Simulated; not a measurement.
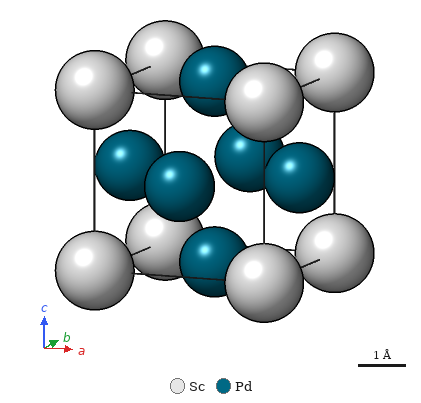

View slightly off an axis, drawn as a spheres-only model. Thin lines show the conventional unit cell, with boundary atoms drawn in all their periodic places. Cell: a = 3.94 Å, b = 3.94 Å, c = 3.94 Å, α = 90.00°, β = 90.00°, γ = 90.00°.

It goes back to a structure as deposited in the Crystallography Open Database. Earlier steps of the study, as a rule a relaxation of our own, may have changed the cell and positions, so they can lie some per cent off the listed ones. The program was used for an electronic-structure calculation on it.

**What structure is drawn here?**

Formula: ScPd$_{3}$. The atoms follow space group Pm-3m (No. 221); the Bravais lattice is primitive cubic. The prototype is Cu₃Au (L1₂) type. Counting shared atoms by their share gives 1 Sc, 3 Pd, or 4 atoms. Sc is linked to twelve Pd in a cuboctahedral arrangement at about 2.8 Å. Around each Pd lie eight Pd and four Sc in a cuboctahedral arrangement (about 2.8 Å to Pd, 2.8 Å to Sc).

Results below were computed with an electronic-structure code, DFT PBEsol, scalar-relativistic, plane waves, PAW; the settings were plane waves up to 420 eV, a 10×10×10 grid in reciprocal space, Gaussian smearing of 0.1 eV, no spin polarisation.

**Metal or not?**

No gap: in this calculation bands cross the Fermi level.

**Give the Bader charge of each element.**

Sc +1.56 e; Pd -0.52 e.

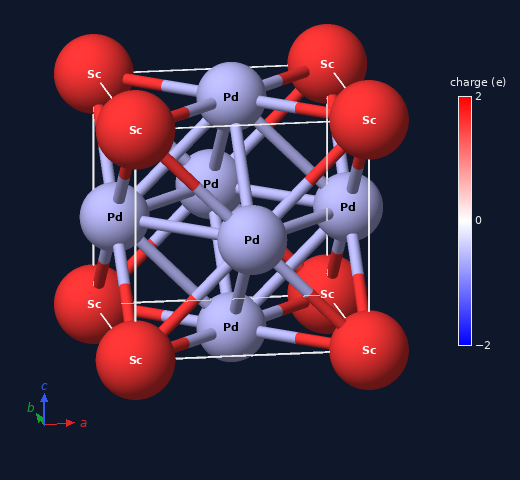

The atoms coloured by those charges. The run's cell of 4 atoms is drawn.

**Is this an equilibrium geometry for the method given?**

Yes. All forces vanish to within 0.01 eV/Å. The pressure is 0.0 GPa, close to zero.

Cost: a run of the PBEsol single point behind this (4 atoms in its input) took 43 s of wall time on one thread of Arm Neoverse V1, with a peak memory of 0.44 GiB. Launch command: `dft run input.yaml --threads 1 --pin off --max-ram 2560MiB --backend cpu --events-out ev --progress --plain --runs-dir out`. The host was shared, and the program was a development build.
